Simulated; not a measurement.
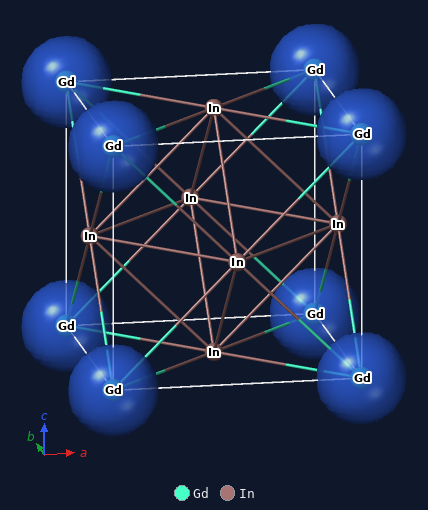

*GdIn3. Isosurfaces of the spin density (up minus down) at +0.3 (blue) and −0.3 e/Å³ (red), seen slightly off an axis. Sticks mark near contacts.*

Space group Pm-3m; a cell that goes back to a database of computed crystals (as listed there, or changed since), not necessarily the ambient phase; spin-polarised.

Theory: Kohn-Sham DFT of a periodic cell, RPBE, built-in PAW.

The density is the valence pseudo-density of a PAW calculation; it isn't the true density close to the nuclei.

```cif
data_structure
_symmetry_space_group_name_H-M 'P 1'
_symmetry_Int_Tables_number 1
_cell_length_a 4.7349
_cell_length_b 4.7349
_cell_length_c 4.7349
_cell_angle_alpha 90.000
_cell_angle_beta 90.000
_cell_angle_gamma 90.000
_cell_volume 106.16
loop_
_atom_site_label
_atom_site_type_symbol
_atom_site_fract_x
_atom_site_fract_y
_atom_site_fract_z
_atom_site_occupancy
Gd1 Gd 0.00000 0.00000 0.00000 1
In1 In 0.50000 0.50000 0.00000 1
In2 In 0.00000 0.50000 0.50000 1
In3 In 0.50000 0.00000 0.50000 1
```

Where is the spin, and how is it ordered?

Answer. The largest spin moments sit on Gd: +7.0 μB in one cell of 4 atoms: parallel main moments, as the calculation's own cell holds one site of this kind. The cell of the calculation (4 atoms) carries 6.9 μB of net spin moment. Only one sign reaches the isovalue.

Timing: the RPBE cell relaxation behind this (4 atoms in its input) needed 17 s (wall time) on 2 threads of Arm Neoverse V2, with a peak memory of 0.43 GiB. Launch command: `dft run input.yaml --threads 2 --pin off --max-ram 5632MiB --backend cpu --events-out ev --progress --plain --runs-dir out`. The host was shared with other jobs. The program was a development build.
